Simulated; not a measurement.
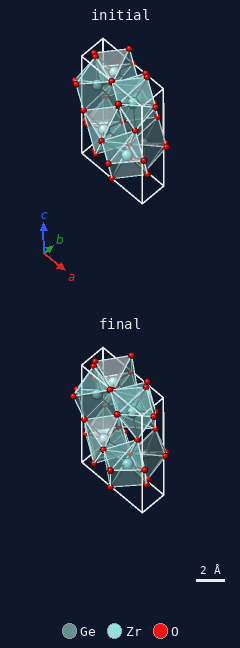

The structure of a defect cell of composition Zr₇GeO₁₆ before (top) and after (bottom) a relaxation, at one scale.

The picture is a polyhedral view of the cell of the calculation (origin shifted), seen slightly off an axis.

All numbers below come from DFT PBEsol, scalar-relativistic, plane waves, PAW. Settings: plane-wave cutoff 420 eV; k-point mesh 2 × 2 × 2; occupations gaussian; smearing width 0.02 eV; mesh shifted by (0.5, 0.5, 0.5); no spin polarisation; atoms relaxed in a fixed cell; force threshold 0.03 eV/Å; at most 40 steps.

### Summarise the run.

The largest move is that of an O atom, 0.38 Å along [−2 −1 1]. By element the largest moves are O 0.38 Å, Ge 0.21 Å, Zr 0.10 Å. The lattice vectors keep their values. Among the contacts that change: Ge–O 2.234 → 2.814 Å, O–Zr 2.252 → 2.649 Å, Ge–O 2.152 → 1.932 Å, Ge–O 2.060 → 1.850 Å. Among the angles between lasting bonds that change: Ge–O–Zr 107.9° → 123.4°, O–Ge–O 116.1° → 101.4°, Ge–O–Zr 105.9° → 119.2°. The energy falls by 0.987 eV per cell of the calculation in 7 geometry steps. Largest force component: 1.3 eV/Å at the start, 0.019 eV/Å at the end. The run took 32 s on 8 threads of Arm Neoverse V1 (shared host), peak memory 0.97 GiB.

Limits of the set-up: the periodic images lie only 6.7 Å apart, so the values are limited by the cell's size.
